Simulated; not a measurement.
```
CELL_PARAMETERS angstrom
3.95697 0.00000 0.00000
-1.97849 3.42684 0.00000
0.00000 0.00000 24.13288
ATOMIC_POSITIONS crystal
In 0.66667 0.33333 0.22078
In 0.33333 0.66667 0.55411
In 0.00000 0.00000 0.88744
In 0.00000 0.00000 0.00116
In 0.66667 0.33333 0.33450
In 0.33333 0.66667 0.66783
Se 0.00000 0.00000 0.16739
Se 0.66667 0.33333 0.50072
Se 0.33333 0.66667 0.83405
Se 0.33333 0.66667 0.05467
Se 0.00000 0.00000 0.38801
Se 0.66667 0.33333 0.72134
```

Space group R3m.

Level of theory: Kohn-Sham DFT of a periodic cell, PBEsol, built-in PAW.

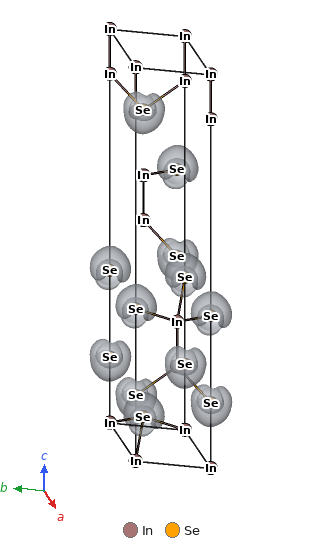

InSe. Isosurface of the electron localisation function at 0.75 (grey), seen at an oblique angle. Only the valence region is drawn (cores and ρ < 0.01 e/Å³ removed). Sticks mark near contacts.

**Where are the electrons localised?**

The surface consists of six regions wrapped around Se (the valence shell of each), counted in one cell of 12 atoms. Regions shared between cells count once. Profiles from the grid: In–Se (2.62 Å): the ELF is about 0.50 at the midpoint. In–In (2.74 Å): the ELF reaches about 0.55 near the midpoint.

**Does the calculation make it a metal, or give it a gap?**

It is gapped, with a Kohn–Sham gap of 0.35 eV on the k-point mesh (the band edges may lie off the mesh, which would make the gap smaller).

Timing: the PBEsol cell relaxation behind this (4 atoms in its input) took 2.4 min of wall time on 2 threads of AMD EPYC 7R43 (Zen 3), with a peak memory of 0.54 GiB. The command was `dft run input.yaml --threads 2 --pin off --max-ram 5632MiB --backend cpu --events-out ev --progress --plain --runs-dir out`. The host was shared with other jobs. The program was a development build.
